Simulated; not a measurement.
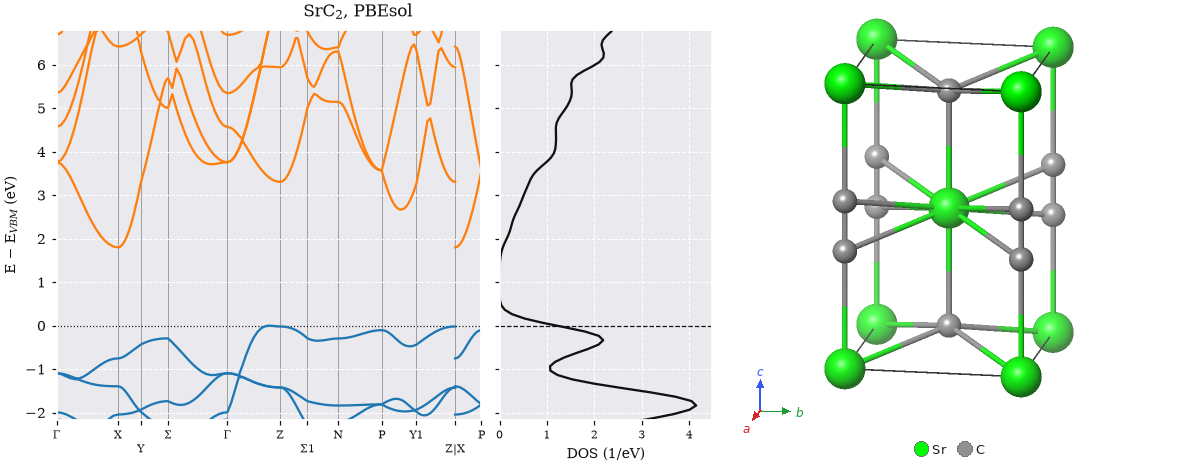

Band structure and density of states, beside the structure. Energies are counted from the top of the valence band. The DOS curve is built from the levels of the k mesh with Gaussians 0.55 eV wide, which also blur the band edges; ripples of that width can come from the mesh.

Input of the run:

```yaml
crystal:
  lattice:
    - [-2.05715, 2.05715, 3.383]
    - [2.05715, -2.05715, 3.383]
    - [2.05715, 2.05715, -3.383]
  atoms:
    - { symbol: Sr, position: [0.0, 0.0, 0.0] }
    - { symbol: C, position: [0.588, 0.588, 0.0] }
    - { symbol: C, position: [0.412, 0.412, 0.0] }
hamiltonian:
  xc: pbesol
  pseudopotentials: { kind: paw }
kpoints:
  mp_grid: { grid: [9, 9, 9] }
  band_path:
    path:
      - [[0.0, 0.0, 0.0], [0.0, 0.0, 0.5], [-0.1848834041, 0.1848834041, 0.5], [-0.3424417021, 0.3424417021, 0.3424417021], [0.0, 0.0, 0.0], [0.5, 0.5, -0.5], [0.3424417021, 0.6575582979, -0.3424417021], [0.0, 0.5, 0.0], [0.25, 0.25, 0.25], [0.5, 0.5, -0.1848834041], [0.5, 0.5, -0.5]]
      - [[0.0, 0.0, 0.5], [0.25, 0.25, 0.25]]
    npoints: 14
scf:
  occupations: { method: fermi_dirac, width: 0.05 }
  n_extra_bands: 7
output:
  forces: true
  stress: true
  eigenvalues: true
  fatbands: true
  write_density: true
  write_potential: true
  elf: true
  volumetric_format: npy
```

System: SrC₂, space group I4/mmm (No. 139), 3 atoms in the primitive cell.

Computed with an electronic-structure code: PBEsol, built-in PAW, no spin polarisation, no spin-orbit coupling, 9×9×9 k mesh, 420 eV cutoff, Fermi-Dirac smearing of 0.05 eV.

Read off the fundamental gap and say whether it is direct.

The bands leave a gap. The gap along this path is 1.80 eV and indirect, from the valence-band top between Γ and Z to the conduction-band bottom at X; the smallest direct gap is 2.55 eV, at X. At Z the top valence band lies only 0.02 eV lower.

How much do the top valence band and the lowest conduction band disperse along the path?

The top valence band spans 1.2 eV and the lowest conduction band 3.5 eV.

What are the direct gaps at Y1, Σ and Y?

The direct gaps are 3.71 eV at Y1, 5.30 eV at Σ and 3.71 eV at Y.

Forces of over 1 eV/Å show positions far from the minimum, so gaps and moduli don't describe the material at rest. The PAW data sets were made with another functional. LDA, GGA and most meta-GGA functionals understate gaps. The cell is at 5 GPa in this functional. In reduced coordinates of the cell that was run, X is (0, 0, 0.5), Y is (−0.185, 0.185, 0.5), Σ is (−0.342, 0.342, 0.342), Z is (0.5, 0.5, −0.5), Σ1 is (0.342, 0.658, −0.342), N is (0, 0.5, 0), P is (0.25, 0.25, 0.25) and Y1 is (0.5, 0.5, −0.185).

Run time: the PBEsol band structure behind this (3 atoms in its input) took 2.8 s of wall time on 2 threads of Intel Xeon Platinum 8488C (Sapphire Rapids), with a peak memory of 0.43 GiB. Launch command: `dft run input.yaml --threads 2 --pin off --max-ram 5632MiB --backend cpu --events-out ev --progress --plain --runs-dir out`. The host was shared, and the program was a development build.
